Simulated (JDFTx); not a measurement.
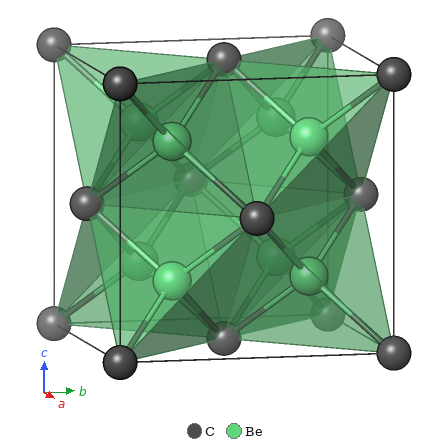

System: Be₂C, space group Fm-3m (No. 225). The picture shows the conventional cell.

The given structure:
```
C Be
1.0
     0.00000    2.16500    2.16500
     2.16500    0.00000    2.16500
     2.16500    2.16500    0.00000
C Be
1 2
Direct
  0.00000 0.00000 0.00000
  0.75000 0.75000 0.75000
  0.25000 0.25000 0.25000
```

How it was computed, with JDFTx 1.7.0 (patched build): plane-wave DFT, no spin polarisation; energies at scaled volumes of the given cell, shape and fractions fixed, counted from the fit's minimum, third-order Birch-Murnaghan fit. Level: PBEsol.

k mesh 11×11×11; occupations Fermi–Dirac; smearing width 0.05 eV; potentials PseudoDojo SR PBEsol 0.4.1 standard; wave cutoff 1197 eV; density cutoff 9578 eV.

Predict the energy against volume. The volume takes the values 6.3593, 6.4946, 6.6299, 6.7652, 6.9005, 7.0358, 7.1711 Å³/atom.

A third-order Birch–Murnaghan fit gives V0 = 6.70 Å³/atom, B0 = 206 GPa and B′ = 3.5. The energy is 12.14 meV/atom at volume 6.3593 Å³/atom and 19.08 meV/atom at 7.1711 Å³/atom; the lowest computed point is at volume 6.7652 Å³/atom (0.38 meV/atom), and no other minimum shows.

```csv
volume (Å³/atom),energy (meV/atom)
6.3593,12.14
6.4946,4.30
6.6299,0.50
6.7652,0.38
6.9005,3.63
7.0358,9.95
7.1711,19.08
```

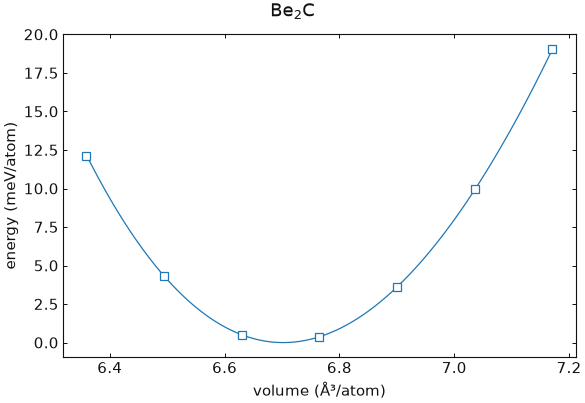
